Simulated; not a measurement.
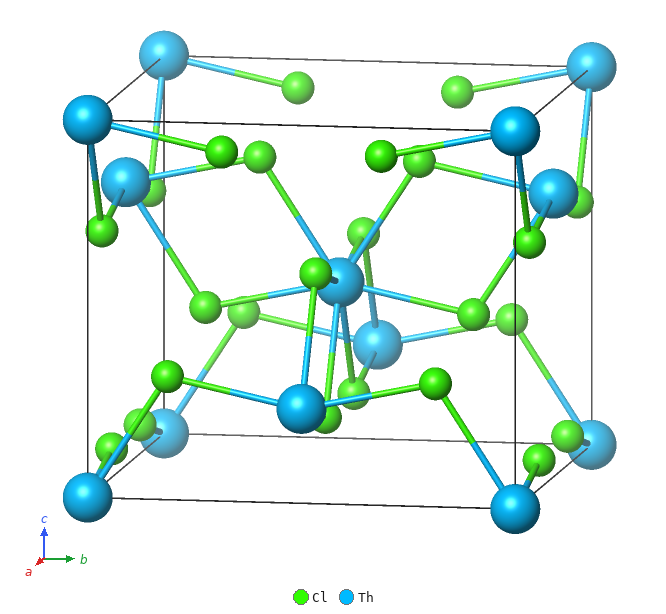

Structure drawing (ball-and-stick), viewed slightly off an axis. The edges of the conventional unit cell are marked. Cell: a = 8.51 Å, b = 8.51 Å, c = 7.48 Å, α = 90.00°, β = 90.00°, γ = 90.00°.

Where the cell comes from: a structure as deposited in the Crystallography Open Database, scaled to 100.7 % of the listed volume. No relaxation was applied. A calculation with the program used it as input.

Caption:

The material is ThCl₄. It takes space group I4_1/amd (No. 141) on a body-centred tetragonal lattice. The cell comprises 4 formula units: 4 Th, 16 Cl. The Cl atoms are each bonded to two Th in a bent arrangement at about 2.7 to 2.9 Å. The coordination shell of Th holds eight Cl at about 2.7 to 2.9 Å. The bonds build a three-dimensional framework.

Calculation details: unnamed code, DFT, PAW plane waves, PBE; E_cut = 420 eV, k-points about 0.19 Å⁻¹ apart, Fermi-Dirac smearing of 0.1 eV, no spin polarisation.

How large a gap does the method give, if there is one?

An insulator at this level, with a gap of 3.69 eV on the k-mesh.

How charged are the atoms, by the Bader scheme?

Th +2.53 e; Cl -0.63 e.

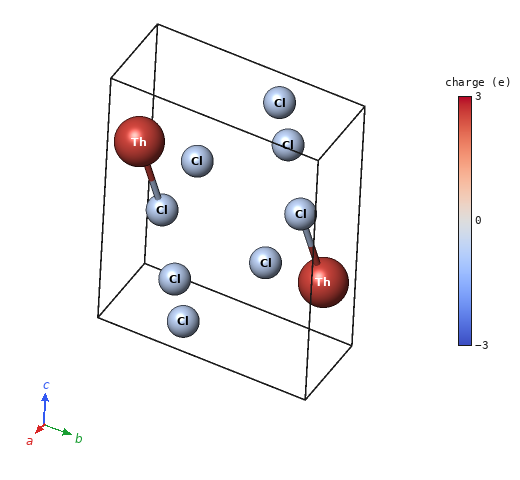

The atoms coloured by those charges. The run's cell of 10 atoms is drawn, so axes and origin can differ from the first picture.

Do the forces and the stress vanish for this geometry?

No. The largest force is 0.01 eV/Å. The pressure is 1.5 GPa, so the cell would expand.

The run behind this (10 atoms in its input) needed 89 s (wall time) on one thread of Intel Xeon Platinum 8375C (Ice Lake), with a peak memory of 0.93 GiB. Launch command: `dft run input.yaml --threads 1 --pin off --max-ram 2560MiB --backend cpu --events-out ev --progress --plain --runs-dir out`. The host was shared, so the time is rough. The program was a development build.
